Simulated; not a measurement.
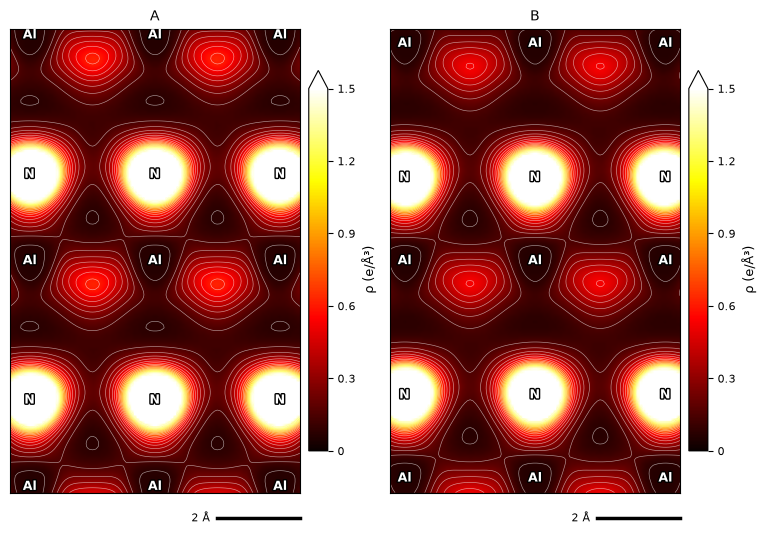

AlN. The valence pseudo-density of two cells that differ in size and shape, on the (010) plane of each (indices in the axes of the calculation cell), at one length scale and on one colour scale; one has 10.6 and the other 11.1 Å³ an atom.

Space group P6₃mc.

Theory: DFT PBE, scalar-relativistic, plane waves, PAW.

Core electrons are frozen (PAW), and the valence fields are smoothed inside the atomic spheres.

The larger cell:

```
CELL_PARAMETERS angstrom
3.13024 0.00000 0.00000
-1.56512 2.71087 0.00000
0.00000 0.00000 5.21870
ATOMIC_POSITIONS crystal
Al 0.33333 0.66667 0.00173
Al 0.66667 0.33333 0.50173
N 0.33333 0.66667 0.38327
N 0.66667 0.33333 0.88327
```

The smaller cell: a = 3.005 Å, b = 3.005 Å, c = 5.419 Å, α = 90.00°, β = 90.00°, γ = 120.00°.

### Which panel shows the smaller cell, and what does the compression change?

Panel A is the smaller cell, by 4 % in volume. From the larger cell to the smaller, one Al–N contact goes from 1.99 to 2.07 Å, and the density at its midpoint from 0.57 to 0.5 e/Å³; the pressure goes from −6 to 5 GPa; the Kohn–Sham gap goes from 3.8 eV to 3.6 eV.

Of two timed runs behind this (PBE single point; inputs of 4 atoms), the shorter needed 2.1 s of wall time and the longer 2.4 s, on 2 threads of AMD EPYC 7R43 (Zen 3). Launch command: `dft run input.yaml --threads 2 --pin off --max-ram 5120MiB --backend cpu --events-out ev --progress --plain --runs-dir out`. The hosts were shared, and the program was a development build.
